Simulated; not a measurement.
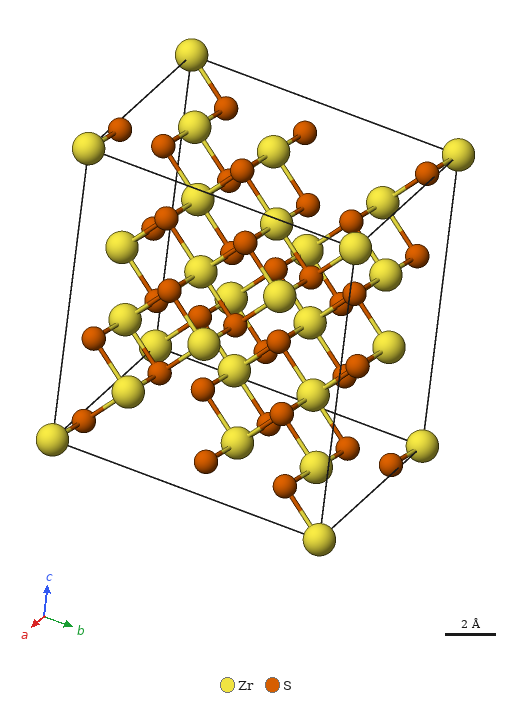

**Figure 1.** The input geometry (ball-and-stick view of the cell of the calculation, seen slightly off an axis). Near neighbours in the crystal (not all of them lie inside the picture): Zr has 6 S at 2.57 Å; S has 3 Zr at 2.57 Å.

**Single-point calculation of ZrS$_{2}$ (part 1 of 2)**

The run: single-point calculation of ZrS$_{2}$ (P-3m1, 48 atoms in the cell). Method and program: DFT PBE, scalar-relativistic, plane waves, PAW, no spin polarisation.

The structure derives from a Materials Project entry. It belongs to a series of runs on one base structure; here: the perfect crystal in a cell of 48 atoms.

## The program's output
```
Engine: dft, x86_64-unknown-linux-gnu
Pseudopotentials: kind: paw
Pseudopotential: Zr, paw, valence charge 12, recommended cutoff 420 eV (normal), Zr.paw
Pseudopotential: S, paw, valence charge 6, recommended cutoff 420 eV (normal), S.paw
Functional definition: PBE
  parameter kappa = 0.804
  parameter beta = 0.06672455060314922
  exchange = pbe_x(kappa = kappa, mu = beta*pi^2/3)
  correlation = pbe_c(beta = beta)
Crystal: 48 atoms, lattice volume = 1271.707 Å³
Basis set: ecut = 420 eV, 24871 PW (Γ), exchange–correlation on 160×160×160 points (8 copies of the dense FFT grid, shifted against one another)
Bands: 240, of which v1, the nominal top of the filled ones, is band 192 counted from 1 (191 counted from 0)
Symmetry: 64 space group operations
Space group: P-3m1 (ITA 164), of the structure as read, at distance tolerance 1.1e-4 Å
k-points: 4 of 8
Non-local potential: Zr, projectors of the file, l = 0: 3, l = 1: 2, l = 2: 2, l = 3: 2
Non-local potential: S, projectors of the file, l = 0: 2, l = 1: 2, l = 2: 2
PAW form: soft (Blöchl's): semilocal exchange-correlation on the pseudo side does not see the compensation charge
PAW one-centre angular grid: Zr, 590 points (default); XC on 64 Gauss nodes
PAW one-centre angular grid: S, 110 points (default); XC on 64 Gauss nodes
Initial density: superposition of atomic densities (neutral atoms: chi_scale 0, normalization atom), corrected by the library's trained network
Initial wavefunctions: pseudopotential atomic-orbital guess
Functional: x = pbe(κ = 0.804, μ = 0.2195149727645171), c = pbe(β = 0.06672455060314922)
SCF iter   1: F=—  HF=-95882.452731 eV  |F-HF|=—  |Δ(HF+E_count)|=         —  Δρ=1.23e-3  dr2=1.71e-2  ethr=1.77e-3  ⟨swp⟩=6.0  Hψ=3524  notcnv=0  defer=100
preconditioner: auto → Resta (q_TF=auto, 2.235 Å⁻¹)  ε∞=6.5  [insulator: Δε(μ)=1.202 eV  Ē_g=7.135 eV  σ=0.010 eV  W_gap=1.00  n_scr=240 (ndim 8)  ℏωp=16.7 eV  f_vac=0.149  D(μ)=0.00/eV (n_scr^D=0)  ε∞_Penn≈6.5]
SCF iter   2: F=—  HF=-95882.445886 eV  |F-HF|=—  |Δ(HF+E_count)|=   6.85e-3  Δρ=6.93e-4  dr2=4.49e-3  ethr=4.45e-6  ⟨swp⟩=2.0  Hψ=1897  notcnv=0  defer=167
SCF iter   3: F=—  HF=-95882.449389 eV  |F-HF|=—  |Δ(HF+E_count)|=   3.50e-3  Δρ=1.97e-4  dr2=1.73e-3  ethr=1.17e-6  ⟨swp⟩=2.0  Hψ=1286  notcnv=0  defer=95
automatic band count: iteration 3 solves 222 bands in place of 240: the levels show a gap, and the empty bands left out lie too high to hold charge; the band table lists the bands solved (type scf.n_extra_bands for more)
SCF iter   4: F=—  HF=-95882.449405 eV  |F-HF|=—  |Δ(HF+E_count)|=   1.58e-5  Δρ=6.92e-5  dr2=1.79e-4  ethr=4.51e-7  ⟨swp⟩=2.0  Hψ=1168  notcnv=0  defer=95
SCF iter   5: F=—  HF=-95882.449584 eV  |F-HF|=—  |Δ(HF+E_count)|=   1.80e-4  Δρ=2.70e-5  dr2=1.69e-5  ethr=4.67e-8  ⟨swp⟩=2.0  Hψ=1177  notcnv=0  defer=95
SCF iter   6: F=—  HF=-95882.451268 eV  |F-HF|=—  |Δ(HF+E_count)|=   1.68e-3  Δρ=1.06e-5  dr2=1.76e-6  ethr=4.39e-9  ⟨swp⟩=2.0  Hψ=1305  notcnv=0  defer=95
SCF iter   7: F=-95882.451268 eV  HF=-95882.451268 eV  |F-HF|=3.11e-8  |Δ(HF+E_count)|=   5.08e-7  Δρ=1.48e-6  dr2=3.64e-8  ethr=2.60e-11  ⟨swp⟩=9.0  Hψ=4168  notcnv=0
SCF 1 converged in 7 iterations: F = -95882.451268 eV  dr2 = 3.64e-8
  greatest PAW one-centre occupation: 0.995 electrons in one spin orbital (limit 2), on the Zr atom at site 15 (counted from 0), in its partial waves of l = 0
```

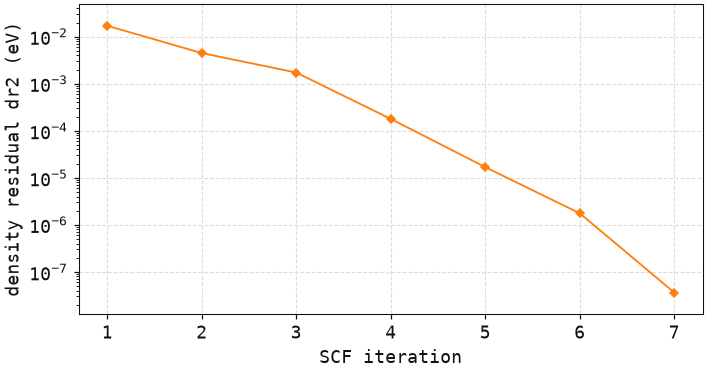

**Figure 2.** Convergence of the self-consistent field: density residual dr2 against the SCF iteration. The residual falls at every step.

```
SCF converged after 7 iterations
Free energy (F): -95882.451268 eV
Harris-Foulkes:  -95882.451268 eV  (|F-HF|=3.11e-8)
Internal energy: -95882.451268 eV  (E = F + TS)
E sigma→0 (E₀):  -95882.451268 eV
Fermi energy:    5.603016 eV
--- Per-component energies (eV) ---
  E_band       = -3367.305942
  E_kinetic    = 8730.041976
  E_local      = -27359.071413  (includes V_loc(G=0)·N_el)
  E_nonlocal   = 2151.995598
  E_hartree    = 10198.957393
  E_xc         = -5703.242054
  E_vxc        = -5861.931314  (∫ρ·V_xc dr)
  E_paw        = -66460.398346  (= ΣΔE_a)
  E_vpaw       = -1426.257999  (= ΣTr[D̂ρ^β])
  E_aug_tail   = 0.000435  (compensation charges beyond the density's cutoff)
  E_ewald      = -17440.734856
  E_smearing   = -0.000000  (= −TS)
  E_closure    = 0.000000  (closes the sum)
  Σ components = -95882.451268   (vs F -95882.451268, Δ=0.00e0)
--- Forces (eV/Å), atoms counted from 1 ---
  atom   1  Zr     0.00000000    -0.00000000    -0.00000000
  atom   2  Zr    -0.00000000    -0.00000000    -0.00000000
  atom   3  Zr    -0.00000000    -0.00000000     0.00000000
  atom   4  Zr    -0.00000000     0.00000000    -0.00000000
  atom   5  Zr    -0.00000000    -0.00000000    -0.00000000
  atom   6  Zr    -0.00000000    -0.00000000    -0.00000000
  atom   7  Zr     0.00000000     0.00000000     0.00000000
  atom   8  Zr     0.00000000     0.00000000    -0.00000000
  atom   9  Zr     0.00000000    -0.00000000    -0.00000000
  atom  10  Zr    -0.00000000    -0.00000000    -0.00000000
  atom  11  Zr     0.00000000    -0.00000000    -0.00000000
  atom  12  Zr     0.00000000     0.00000000    -0.00000000
  atom  13  Zr    -0.00000000    -0.00000000    -0.00000000
  atom  14  Zr     0.00000000    -0.00000000    -0.00000000
  atom  15  Zr     0.00000000     0.00000000    -0.00000000
  atom  16  Zr     0.00000000     0.00000000    -0.00000000
  atom  17  S     -0.00000000    -0.00021729    -0.00030724
  atom  18  S     -0.00000000    -0.00021729    -0.00030724
  atom  19  S     -0.00000000    -0.00021729    -0.00030724
  atom  20  S     -0.00000000    -0.00021729    -0.00030724
  atom  21  S     -0.00000000    -0.00021729    -0.00030724
  atom  22  S     -0.00000000    -0.00021729    -0.00030724
  atom  23  S     -0.00000000    -0.00021729    -0.00030724
  atom  24  S     -0.00000000    -0.00021729    -0.00030724
  atom  25  S     -0.00000000    -0.00021729    -0.00030724
  atom  26  S     -0.00000000    -0.00021729    -0.00030724
  atom  27  S     -0.00000000    -0.00021729    -0.00030724
  atom  28  S     -0.00000000    -0.00021729    -0.00030724
  atom  29  S     -0.00000000    -0.00021729    -0.00030724
  atom  30  S     -0.00000000    -0.00021729    -0.00030724
  atom  31  S     -0.00000000    -0.00021729    -0.00030724
  atom  32  S     -0.00000000    -0.00021729    -0.00030724
  atom  33  S      0.00000000     0.00021729     0.00030724
  atom  34  S      0.00000000     0.00021729     0.00030724
  atom  35  S      0.00000000     0.00021729     0.00030724
  atom  36  S      0.00000000     0.00021729     0.00030724
  atom  37  S      0.00000000     0.00021729     0.00030724
  atom  38  S      0.00000000     0.00021729     0.00030724
  atom  39  S      0.00000000     0.00021729     0.00030724
  atom  40  S      0.00000000     0.00021729     0.00030724
  atom  41  S      0.00000000     0.00021729     0.00030724
  atom  42  S      0.00000000     0.00021729     0.00030724
  atom  43  S      0.00000000     0.00021729     0.00030724
  atom  44  S      0.00000000     0.00021729     0.00030724
  atom  45  S      0.00000000     0.00021729     0.00030724
  atom  46  S      0.00000000     0.00021729     0.00030724
  atom  47  S      0.00000000     0.00021729     0.00030724
  atom  48  S      0.00000000     0.00021729     0.00030724
  max |Σ_I F_I| component: 2.63e-18 eV/Å
--- Stress (GPa, compression-positive) ---
        0.025158      -0.000000       0.000000
       -0.000000      -0.010822       0.000718
        0.000000       0.000718       0.006725
  P = ⅓ Tr σ = 0.0070 GPa (0.070 kbar)
--- Band table (eV) ---
  k-point 0: bands = ["-43.8765", "-43.8765", "-43.8765", "-43.8765", "-43.8668", "-43.8668", "-43.8668", "-43.8668", "-43.8649", "-43.8649", "-43.8649", "-43.8649", "-43.8620", "-43.8620", "-43.8620", "-43.8620", "-22.0077", "-22.0077", "-22.0077", "-22.0077", "-21.9950", "-21.9950", "-21.9950", "-21.9950", "-21.9817", "-21.9817", "-21.9817", "-21.9817", "-21.9212", "-21.9212", "-21.9212", "-21.9212", "-21.8909", "-21.8909", "-21.8909", "-21.8909", "-21.8908", "-21.8908", "-21.8908", "-21.8908",
      "-21.8855", "-21.8855", "-21.8855", "-21.8855", "-21.8761", "-21.8761", "-21.8761", "-21.8761", "-21.8544", "-21.8544", "-21.8544", "-21.8544", "-21.8499", "-21.8499", "-21.8499", "-21.8499", "-21.8358", "-21.8358", "-21.8358", "-21.8358", "-21.8030", "-21.8030", "-21.8030", "-21.8030", "-7.0854", "-7.0854", "-7.0838", "-7.0838", "-6.5656", "-6.5656", "-6.5364", "-6.5364", "-6.4732", "-6.4732", "-6.4476", "-6.4476", "-6.3773", "-6.3773", "-6.3721", "-6.3721",
      "-6.2442", "-6.2442", "-6.2395", "-6.2395", "-6.2370", "-6.2370", "-6.2132", "-6.2132", "-6.2096", "-6.2096", "-6.1838", "-6.1838", "-6.1013", "-6.1013", "-6.0954", "-6.0954", "1.2367", "1.2367", "1.2382", "1.2382", "1.3427", "1.3427", "1.3641", "1.3641", "1.3947", "1.3947", "1.4475", "1.4475", "1.6173", "1.6173", "1.6516", "1.6516", "1.9486", "1.9486", "1.9516", "1.9516", "1.9669", "1.9669", "2.0087", "2.0087",
      "2.0188", "2.0188", "2.0362", "2.0362", "2.0672", "2.0672", "2.0678", "2.0678", "2.5304", "2.5304", "2.5360", "2.5360", "2.6477", "2.6477", "2.6789", "2.6789", "2.6889", "2.6889", "2.7126", "2.7126", "2.7547", "2.7547", "2.7728", "2.7728", "2.7770", "2.7770", "2.8190", "2.8190", "2.8924", "2.8924", "2.9365", "2.9365", "2.9958", "2.9958", "3.0327", "3.0327", "3.1673", "3.1673", "3.1870", "3.1870",
      "3.5040", "3.5040", "3.5390", "3.5390", "3.7160", "3.7160", "3.7337", "3.7337", "3.7880", "3.7880", "3.8318", "3.8318", "3.8769", "3.8769", "3.9105", "3.9105", "4.0236", "4.0236", "4.1211", "4.1211", "4.1879", "4.1879", "4.3393", "4.3393", "4.3426", "4.3426", "4.3591", "4.3591", "4.6206", "4.6206", "4.6454", "4.6454", "6.4510", "6.4510", "6.5312", "6.5312", "6.7082", "6.7082", "6.8012", "6.8012",
      "6.8681", "6.8681", "6.8976", "6.8976", "6.9688", "6.9688", "6.9995", "6.9995", "7.2303", "7.2303", "7.2525", "7.2525", "7.9458", "7.9458", "8.0130", "8.0130", "8.0293", "8.0293", "8.0526", "8.0526", "8.0544", "8.0544"]
```

Cost: a run of the PBE single point behind this (48 atoms in its input) took 13 s of wall time on 4 threads of Intel Xeon Platinum 8488C (Sapphire Rapids), with a peak memory of 5.8 GiB. Launch command: `dft run input.yaml --threads 4 --pin off --max-ram 8192MiB --backend cpu --events-out ev --progress --plain --runs-dir out`. The host was shared with other jobs. The program was a development build.
